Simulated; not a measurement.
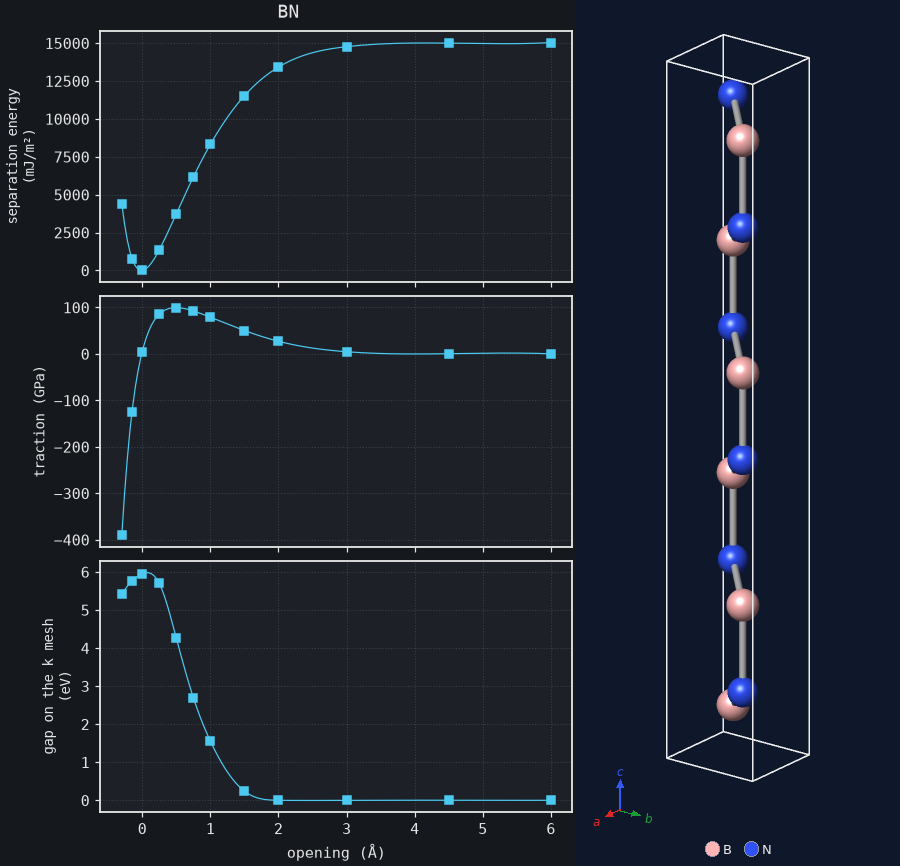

Plotted: separation energy, traction and gap on the k mesh against opening for BN, space group P6_3mc (No. 186). The cell is drawn beside the plot.

Structure:
```
CELL_PARAMETERS angstrom
-2.55394 0.00000 0.00000
-1.27697 -2.21178 0.00000
0.00000 0.00000 12.68056
ATOMIC_POSITIONS crystal
B 0.66667 0.66667 0.22904
B 0.66667 0.66667 0.56237
B 0.66667 0.66667 0.89571
B 0.33333 0.33333 0.06237
B 0.33333 0.33333 0.39571
B 0.33333 0.33333 0.72904
N 0.66667 0.66667 0.10423
N 0.66667 0.66667 0.43756
N 0.66667 0.66667 0.77089
N 0.33333 0.33333 0.93756
N 0.33333 0.33333 0.27089
N 0.33333 0.33333 0.60423
```

Computed with an electronic-structure code: rigid opening of a crystal across a plane by lengthening cell vector c along the normal, one cut a cell, unrelaxed, by plane-wave density functional theory with PAW datasets, free energies less that of the undisturbed cell; scalar-relativistic. Level: r2SCAN, no spin polarisation.

| setting | value |
| --- | --- |
| wave cutoff | 500 eV |
| k mesh | 10×10×2 |
| occupations | Gaussian |
| smearing width | 0.05 eV |
| k shift | (0, 0, 0) (mesh steps) |
| start | as given |
| height of the cut | 0 (fraction of cell vector c) |

> What work of separation does the curve reach?

The energy levels off at about 15000 mJ/m², the work of separating the two rigid halves, or 7520 mJ/m² for each new face on average.

> Is the given structure stable along this path?

Yes: the energy rises on both sides of the starting structure, which is therefore a minimum along this path.

> What does the traction do across the range?

It goes from −391 GPa at opening −0.30 Å to 0 GPa at 6.00 Å, not monotonically, with a high of 100 GPa at 0.50 Å.

Note: gap closes along the scan on a mesh chosen for the insulator; no spin polarisation, a magnetic state may lie lower; reference crystal is not relaxed.

Cost: 12 of the runs behind this (r2SCAN single point; inputs of 12 atoms) took 3.4 to 24 s of wall time each (median 6.3 s), on 2 threads of Intel Xeon at 2.5 GHz (Skylake/Cascade Lake) or virtual AMD Turin (Zen 5). Launch command: `dft run input.yaml --threads 2 --pin off --max-ram 5120MiB --backend cpu --events-out ev --progress --plain --runs-dir out`. The hosts were shared, and the program was a development build.
